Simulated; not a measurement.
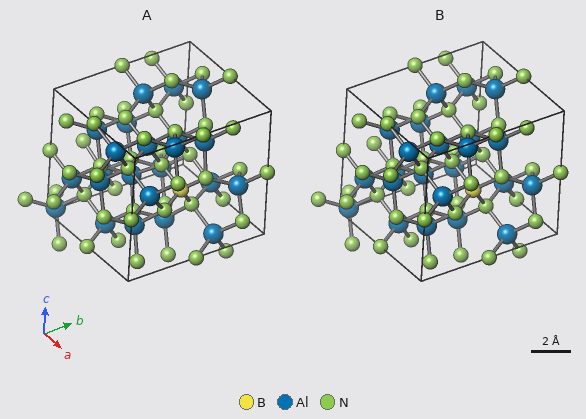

Two geometries of a defect cell of composition Al23BN24, drawn at one scale. One is the start of a relaxation, the other its converged end. A ball-and-stick model of the cell of the calculation (origin shifted), seen from a free direction.

Computed with DFT PBE, scalar-relativistic, plane waves, PAW. Set-up: plane-wave cutoff 420 eV; k-point mesh 2 × 2 × 2; occupations gaussian; smearing width 0.01 eV; mesh shifted by (0.5, 0.5, 0.5); no spin polarisation; atoms relaxed in a fixed cell; force threshold 0.025 eV/Å; at most 45 steps.

Question: Which of the two is the end point?

Answer: Structure A is the relaxed one. Case: B on a Al site (b), charge +0, atoms relaxed at the host's cell. The energy falls by 1.451 eV per cell of the calculation in 5 geometry steps. The largest force component goes from 2.5 to 0.009 eV/Å. The largest moves, 0.23 Å, are those of N atoms. Largest moves by element: N 0.23 Å, Al 0.06 Å, B 0.04 Å. The cell doesn't change. Among the contacts that change: B–N 1.915 → 1.675 Å, B–N 1.902 → 1.688 Å, Al–N 1.902 → 1.955 Å, Al–N 1.902 → 1.934 Å. Among the angles between lasting bonds that change: Al–N–Al 108.2° → 102.2°, B–N–Al 108.2° → 114.1°, Al–N–Al 110.7° → 105.2°.

Limits of the set-up: the periodic images lie only 8.0 Å apart, so the values are limited by the cell's size.

A run of the PBE relaxation behind this (48 atoms in its input) took 48 s (wall time) on 4 threads of Arm Neoverse V2, with a peak memory of 1 GiB. Launch command: `dft run input.yaml --threads 4 --pin off --max-ram 6144MiB --backend cpu --events-out ev --progress --plain --runs-dir out`. The machine was shared, so the time is rough. The program was a development build.
